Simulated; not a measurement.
# A series of single points on WTe₂

System: WTe₂ (P2₁/m, 6 atoms in the cell).
Method: DFT PBE+D3(BJ), scalar-relativistic, plane waves, PAW, no spin polarisation.

The 7 runs differ only in the geometry, by a shift of atoms along one path in a fixed cell. The shift s is measured from run 4: W5 moves along the Cartesian direction (0.00, −1.00, 0.00), and Te1, Te2, Te3, Te4 and W6 with it in fixed proportion. The structure derives from a Materials Project entry.

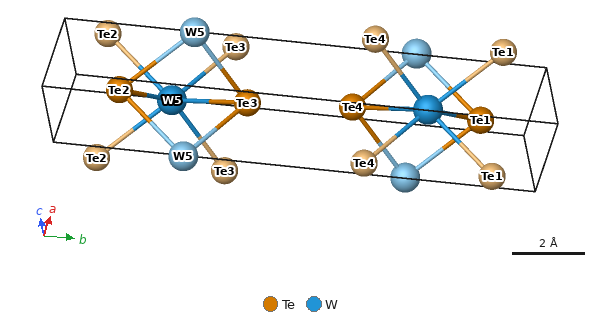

Figure 1. The structure of run 4 (ball-and-stick view of the cell of the calculation, set on other vectors, seen at an oblique angle; neighbours outside the cell are drawn fainter; atoms are numbered from 1 in the order of the input).

**Input of run 4**
```yaml
crystal:
  lattice:
    - [3.4998763255, 0.0, 0.0]
    - [-1.7499381628, 3.030981808, 0.0]
    - [0.0, 0.0, 13.743210861]
  atoms:
    - { symbol: Te, position: [0.2503040182, 0.6666666667, 0.8828349684] }
    - { symbol: Te, position: [0.7496959818, 0.3333333333, 0.1171650316] }
    - { symbol: Te, position: [0.7496959818, 0.3333333333, 0.3828349684] }
    - { symbol: Te, position: [0.2503040182, 0.6666666667, 0.6171650316] }
    - { symbol: W, position: [0.4165648458, 0.6666666667, 0.25] }
    - { symbol: W, position: [0.5834351542, 0.3333333333, 0.75] }
basis:
  ecutwfc: 420
kpoints:
  mp_grid: { grid: [6, 6, 1] }
hamiltonian:
  xc: pbe
  dispersion: d3bj
scf:
  occupations: { method: gaussian, width: 0.05 }
output:
  forces: true
  stress: true
  eigenvalues: true
```

Command:
```bash
dft run input.yaml --threads 2 --pin off --max-ram 4096MiB --backend cpu --events-out ev --progress --plain --runs-dir out
```

Run 6 differs from it as follows:
```diff
-    - { symbol: Te, position: [0.2503040182, 0.6666666667, 0.8828349684] }
-    - { symbol: Te, position: [0.7496959818, 0.3333333333, 0.1171650316] }
-    - { symbol: Te, position: [0.7496959818, 0.3333333333, 0.3828349684] }
-    - { symbol: Te, position: [0.2503040182, 0.6666666667, 0.6171650316] }
-    - { symbol: W, position: [0.4165648458, 0.6666666667, 0.25] }
-    - { symbol: W, position: [0.5834351542, 0.3333333333, 0.75] }
+    - { symbol: Te, position: [0.2982410156, 0.7625406615, 0.8828349684] }
+    - { symbol: Te, position: [0.7017589844, 0.2374593385, 0.1171650316] }
+    - { symbol: Te, position: [0.7017589844, 0.2374593385, 0.3828349684] }
+    - { symbol: Te, position: [0.2982410156, 0.7625406615, 0.6171650316] }
+    - { symbol: W, position: [0.3685111097, 0.5705591944, 0.25] }
+    - { symbol: W, position: [0.6314888903, 0.4294408056, 0.75] }
```

**Results, with one run withheld**

| run | shift s of W5 (Å) | free energy per atom, from the lowest run given (meV) | pressure (GPa) | gap on the mesh (eV) | force along the path (eV/Å) |
| --- | --- | --- | --- | --- | --- |
| 1 | −0.4370 | 33.36 | 1.36 | 0.70 | 0.294 |
| 2 | −0.2913 | 23.61 | 1.11 | 0.70 | 0.482 |
| 3 | −0.1457 | 11.55 | 0.83 | 0.72 | 0.476 |
| 4 | 0.0000 | 2.17 | 0.63 | 0.75 | 0.264 |
| 5 | 0.1457 | 0.00 | 0.60 | 0.78 | −0.105 |
| 6 | 0.2913 | ? | ? | ? | ? |
| 7 | 0.4370 | 25.30 | 1.20 | 0.73 | −0.889 |

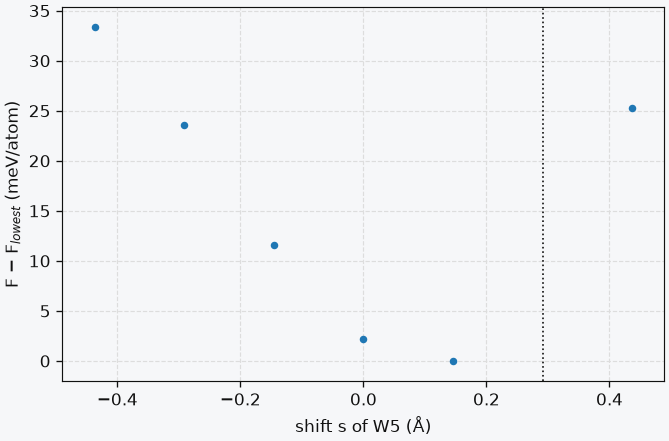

Figure 2. Free energy per atom of the runs given; the dotted line marks run 6.

Fit the runs given and predict run 6.

A cubic polynomial in the coordinate, fitted to the 6 runs given, misses them by at most 0.49 meV per atom. With x = s + 0.0485, it reads F = 5.1828 − 57.876 x + 112.62 x² + 189.87 x³ (meV per atom). At run 6 it gives 5.97 meV per atom, and the run itself gives 7.74. The slope of the fit gives a force −dF/ds of −0.507 eV/Å along the path (summed over the atoms that move), and the printed forces give −0.533 eV/Å. The fit has its minimum at s = 0.1289 Å. The gap on the mesh lies between 0.70 eV (run 2) and 0.78 eV (run 5); run 6 has 0.76 eV. These are gaps of this functional on this mesh, which can miss the band edges; they aren't the measured gap.

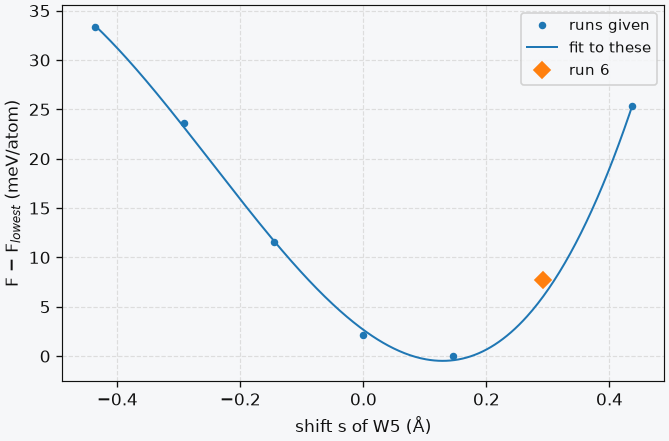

Figure 3. The fit and the withheld run.

**Output, shortened to warnings, some set-up lines, iterations and results (run 6)**
```
Basis set: ecut = 420 eV, 2835 PW (Γ), exchange–correlation on 48×48×192 points (8 copies of the dense FFT grid, shifted against one another)
Symmetry: 4 space group operations
k-points: 20 of 36
Initial density: superposition of atomic densities (neutral atoms: chi_scale 0, normalization atom), corrected by the library's trained network
[...]
SCF iter   1: F=—  HF=-48692.782095 eV  |F-HF|=—  |Δ(HF+E_count)|=         —  Δρ=4.20e-3  dr2=9.74e-3  ethr=1.77e-3  ⟨swp⟩=7.7  Hψ=5055  notcnv=0
SCF iter   2: F=—  HF=-48692.788975 eV  |F-HF|=—  |Δ(HF+E_count)|=   6.88e-3  Δρ=2.46e-3  dr2=3.14e-3  ethr=1.06e-5  ⟨swp⟩=2.0  Hψ=2138  notcnv=0  defer=8
SCF iter   3: F=—  HF=-48692.792797 eV  |F-HF|=—  |Δ(HF+E_count)|=   3.82e-3  Δρ=2.84e-4  dr2=1.57e-4  ethr=3.41e-6  ⟨swp⟩=2.0  Hψ=1426  notcnv=0  defer=3
SCF iter   4: F=—  HF=-48692.792846 eV  |F-HF|=—  |Δ(HF+E_count)|=   4.91e-5  Δρ=1.07e-4  dr2=1.92e-5  ethr=1.70e-7  ⟨swp⟩=2.0  Hψ=1358  notcnv=0  defer=3
SCF iter   5: F=—  HF=-48692.792845 eV  |F-HF|=—  |Δ(HF+E_count)|=   4.24e-7  Δρ=1.78e-5  dr2=1.25e-6  ethr=2.08e-8  ⟨swp⟩=2.0  Hψ=1426  notcnv=0  defer=3
SCF iter   6: F=—  HF=-48692.792845 eV  |F-HF|=—  |Δ(HF+E_count)|=   1.48e-7  Δρ=8.43e-6  dr2=3.60e-7  ethr=1.36e-9  ⟨swp⟩=2.0  Hψ=1321  notcnv=0  defer=3
SCF iter   7: F=-48692.792845 eV  HF=-48692.792845 eV  |F-HF|=2.16e-9  |Δ(HF+E_count)|=   3.48e-9  Δρ=1.78e-6  dr2=8.18e-9  ethr=1.09e-10  ⟨swp⟩=7.4  Hψ=4566  notcnv=0
SCF 1 converged in 7 iterations: F = -48692.792845 eV  dr2 = 8.18e-9
SCF converged after 7 iterations
Free energy (F): -48692.792845 eV
Harris-Foulkes:  -48692.792845 eV  (|F-HF|=2.16e-9)
Internal energy: -48692.792845 eV  (E = F + TS)
E sigma→0 (E₀):  -48692.792845 eV
Fermi energy:    13.894433 eV
--- Per-component energies (eV) ---
  E_band       = -1155.967582
  E_kinetic    = 1629.660058
  E_local      = -6555.359286  (includes V_loc(G=0)·N_el)
  E_nonlocal   = -1236.468883
  E_hartree    = 3838.656654
  E_xc         = -1033.357053
  E_vxc        = -897.556503  (∫ρ·V_xc dr)
  E_paw        = -35776.886983  (= ΣΔE_a)
  E_vpaw       = -1773.553955  (= ΣTr[D̂ρ^β])
  E_aug_tail   = -0.000789  (compensation charges beyond the density's cutoff)
  E_ewald      = -9555.746399
  E_disp       = -3.290165  (pairwise vdW)
  E_smearing   = -0.000000  (= −TS)
  E_closure    = 0.000000  (closes the sum)
  Σ components = -48692.792845   (vs F -48692.792845, Δ=0.00e0)
--- Forces (eV/Å), atoms counted from 1 ---
  atom   1  Te    -0.02258017    -0.07988166    -0.17175782
  atom   2  Te     0.02258017     0.07988166     0.17175782
  atom   3  Te     0.02258017     0.07988166    -0.17175782
  atom   4  Te    -0.02258017    -0.07988166     0.17175782
  atom   5  W     -0.07136747     0.10710135     0.00000000
  atom   6  W      0.07136747    -0.10710135     0.00000000
  max |Σ_I F_I| component: 1.39e-17 eV/Å
--- Stress (GPa, compression-positive) ---
        0.062939       0.496791       0.000000
        0.496791       0.599243       0.000000
        0.000000       0.000000       1.727940
  P = ⅓ Tr σ = 0.7967 GPa (7.967 kbar)
```

Notes: Spin–orbit coupling is left out, which matters for W.

Cost: 7 timed runs behind this (PBE+D3(BJ) single point; inputs of 6 atoms) needed 16 to 18 s of wall time each (median 18 s), on 2 threads of Intel Xeon at 2.5 GHz (Skylake/Cascade Lake). The hosts were shared, so the times are rough. The program was a development build.
